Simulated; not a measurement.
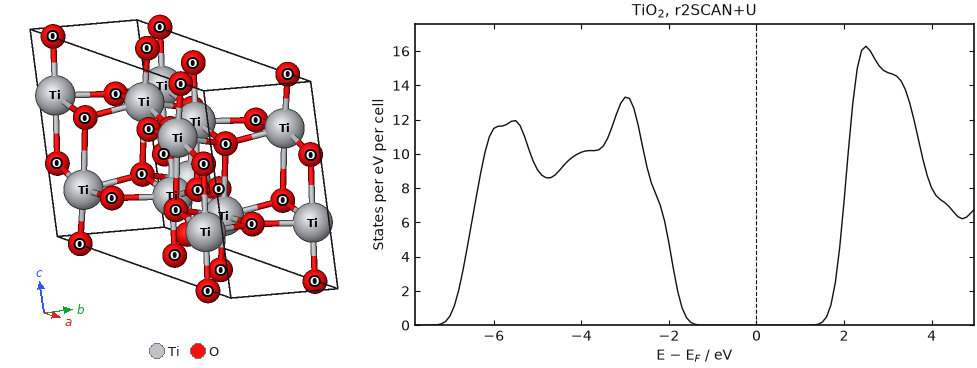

Density of states, beside the structure. Energies are counted from the Fermi level. The DOS curve is built from the levels of the k mesh with Gaussians 0.55 eV wide, which also blur the band edges; ripples of that width can come from the mesh.

The material is TiO$_{2}$, space group C2/m (No. 12), 12 atoms in the primitive cell; a = 6.44 Å, b = 6.44 Å, c = 6.62 Å, α = 106.18°, β = 106.18°, γ = 34.04°.

r2SCAN, Ti d U = 6 eV, built-in PAW, no spin polarisation, no spin-orbit coupling, 8×8×4 k mesh, 500 eV cutoff, Fermi-Dirac smearing of 0.05 eV.

**Is there a gap at the Fermi level, and how wide?**

There is a gap; over the k points computed it is 3.93 eV (indirect; the smallest direct gap on the k mesh is 4.14 eV).

The PAW data sets were made with another functional. The usual form of TiO2 is rutile or anatase.

Time and hardware: the r2SCAN+U band structure behind this (12 atoms in its input) needed 84 s (wall time) on 2 threads of Arm Neoverse V2, with a peak memory of 2.1 GiB. The host was shared with other jobs. The program was a development build.
